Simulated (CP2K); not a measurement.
Input

```
&GLOBAL
  PROJECT mns_scf
  RUN_TYPE ENERGY_FORCE
  PRINT_LEVEL LOW
&END GLOBAL
&FORCE_EVAL
  METHOD QS
  STRESS_TENSOR ANALYTICAL
  &DFT
    BASIS_SET_FILE_NAME BASIS_MOLOPT_UCL
    BASIS_SET_FILE_NAME BASIS_MOLOPT_UZH
    POTENTIAL_FILE_NAME GTH_POTENTIALS
    UKS T
    MULTIPLICITY 13
    &MGRID
      CUTOFF 500
      REL_CUTOFF 60
      NGRIDS 5
    &END MGRID
    &QS
      METHOD GPW
      EPS_DEFAULT 1.0E-10
    &END QS
    &KPOINTS
      SCHEME MONKHORST-PACK 8 8 4
      GAMMA_CENTERED T
      SYMMETRY T
      SYMMETRY_BACKEND SPGLIB
    &END KPOINTS
    &SCF
      SCF_GUESS ATOMIC
      EPS_SCF 1.0E-6
      MAX_SCF 150
      ADDED_MOS 20 32
      CHOLESKY OFF
      EPS_EIGVAL 1.0E-7
      &DIAGONALIZATION ON
        ALGORITHM STANDARD
      &END DIAGONALIZATION
      &MIXING ON
        METHOD PULAY_MIXING
        ALPHA 0.4
        BETA 1.5
        NBUFFER 6
      &END MIXING
      &SMEAR ON
        METHOD FERMI_DIRAC
        ELECTRONIC_TEMPERATURE [K] 580.226
      &END SMEAR
    &END SCF
    &XC
      &XC_FUNCTIONAL
        &PBE
          PARAMETRIZATION PBESOL
        &END PBE
      &END XC_FUNCTIONAL
    &END XC
    &PRINT
      &KPOINTS ON
      &END KPOINTS
      &MULLIKEN ON
      &END MULLIKEN
      &MO ON
        ENERGIES T
        OCCUPATION_NUMBERS T
        &EACH
          QS_SCF 0
        &END EACH
        ADD_LAST NUMERIC
      &END MO
      &LOWDIN ON
      &END LOWDIN
      &HIRSHFELD ON
        SHAPE_FUNCTION DENSITY
      &END HIRSHFELD
      &E_DENSITY_CUBE ON
        STRIDE 2
      &END E_DENSITY_CUBE
      &V_HARTREE_CUBE ON
        STRIDE 2
      &END V_HARTREE_CUBE
      &ELF_CUBE ON
        STRIDE 2
      &END ELF_CUBE
    &END PRINT
  &END DFT
  &SUBSYS
    &CELL
      ABC 3.9535769233 3.9535769233 6.3425288600
      ALPHA_BETA_GAMMA 90.0000000000 90.0000000000 120.0000000006
      PERIODIC XYZ
    &END CELL
    &COORD
      SCALED
      Mn  0.6666666667 0.3333333333 0.4988446700
      Mn  0.3333333333 0.6666666667 0.9988446700
      S   0.3333333333 0.6666666667 0.6261543000
      S   0.6666666667 0.3333333333 0.1261543000
    &END COORD
    &KIND Mn
      BASIS_SET TZVP-MOLOPT-SR-GTH-q15
      POTENTIAL GTH-PBE-q15
      MAGNETIZATION 5.5
    &END KIND
    &KIND S
      BASIS_SET TZVP-MOLOPT-PBE-GTH-q6
      POTENTIAL GTH-PBE-q6
      POTENTIAL_FILE_NAME POTENTIAL_UZH
    &END KIND
    &PRINT
      &ATOMIC_COORDINATES ON
      &END ATOMIC_COORDINATES
      &CELL ON
      &END CELL
    &END PRINT
  &END SUBSYS
  &PRINT
    &FORCES ON
    &END FORCES
    &STRESS_TENSOR ON
    &END STRESS_TENSOR
  &END PRINT
&END FORCE_EVAL
```

Launched as:

```sh
OMP_NUM_THREADS=1 mpirun -n 4 cp2k.psmp -i mns_scf.inp -o mns_scf.out
```

Below, planes, directions and counts refer to the conventional cell (a = 3.95 Å, b = 3.95 Å, c = 6.34 Å, α = 90.00°, β = 90.00°, γ = 120.00°).

Space group P6₃mc; a cell that goes back to a database of computed crystals (as listed there, or changed since), not necessarily the ambient phase; spin-polarised.

The calculation used Kohn-Sham DFT of a periodic cell, PBEsol, GTH-PBE with UZH-TZVP basis (short-range sets on d metals) (CP2K 2026.2).

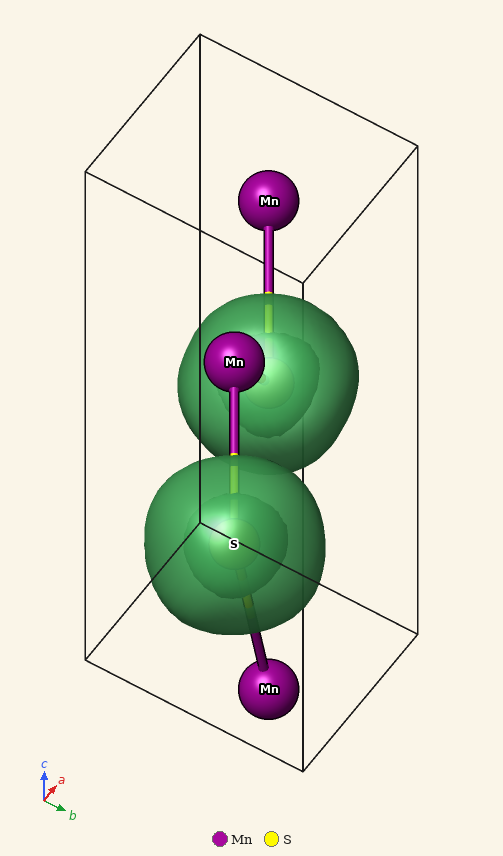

MnS. Isosurface of the electron localisation function of the up spins at 0.55 (green), seen at an oblique angle. Core shells and regions of very low density are left out. Sticks mark near contacts.

In a pseudopotential calculation such maps are meaningful between the atoms, not at the nuclei.

What do the ELF domains correspond to?

Answer. The ELF exceeds this value in two regions wrapped around S (the valence shell of each), counted in one cell of 4 atoms. Any copies at cell faces, edges or corners count once.

Values along some short contacts:
Mn–S (2.36 Å): the ELF peaks at about 0.75 in the valence shell of S, 0.7 Å from its nucleus, and is about 0.15 at the midpoint. Mn–S (2.42 Å): the ELF peaks at about 0.75 in the valence shell of S, 0.8 Å from its nucleus, and is about 0.15 at the midpoint.

Timing: the PBEsol single point behind this (4 atoms in its input) needed 33 s (wall time) on 4 MPI ranks of Arm Neoverse V1. The host was shared with other jobs, which can slow a run.
